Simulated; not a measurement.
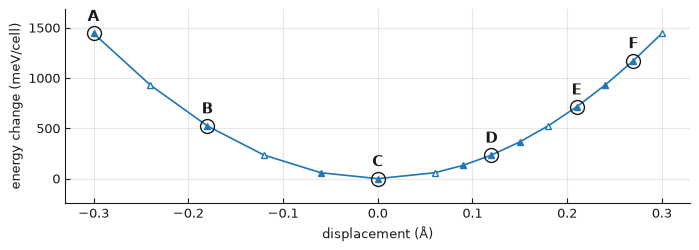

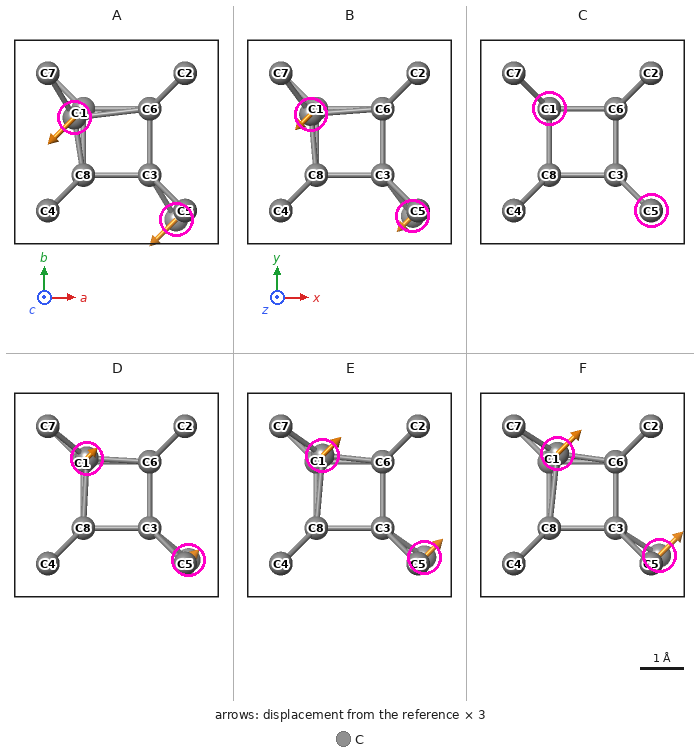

Crystalline C (Im-3m): C1 (one in each cell of 8 atoms) is moved along Cartesian [1 1 0], all else fixed. The lettered frames are marked on the plot. Hollow markers are points alike by symmetry, not computed again. The picture is a ball-and-stick view of the conventional cell (2 times the calculation's cell), seen along the c axis. The ringed atoms are those of the scanned coordinate. Orange arrows: displacements from the reference. Lengths and directions refer to the drawn axes.

All numbers below come from an electronic-structure code, DFT LDA, scalar-relativistic, plane waves, PAW. Settings: plane-wave cutoff 420 eV; k-point mesh 8 × 8 × 8; occupations gaussian; smearing width 0.05 eV; no spin polarisation. Energies (free energies at the smearing named) are counted from the relaxed crystal.

Describe the profile.

Answer. The lowest computed point lies at the displacement 0.00 Å (0 meV/cell). The curvature at zero is about 33 eV/Å². The well is symmetric. At the highest point the shortest interatomic distance is 1.37 Å, against 1.46 Å in the reference. The distortion takes the space group from Im-3m to P1.

Timing: 10 of the runs behind this (LDA single point; inputs of 8 atoms) took 3.5 to 23 s of wall time each (median 15 s), on 2 threads of Arm Neoverse V1 or Intel Xeon at 2.5 GHz (Skylake/Cascade Lake). The hosts were shared, so the times are rough. The program was a development build.
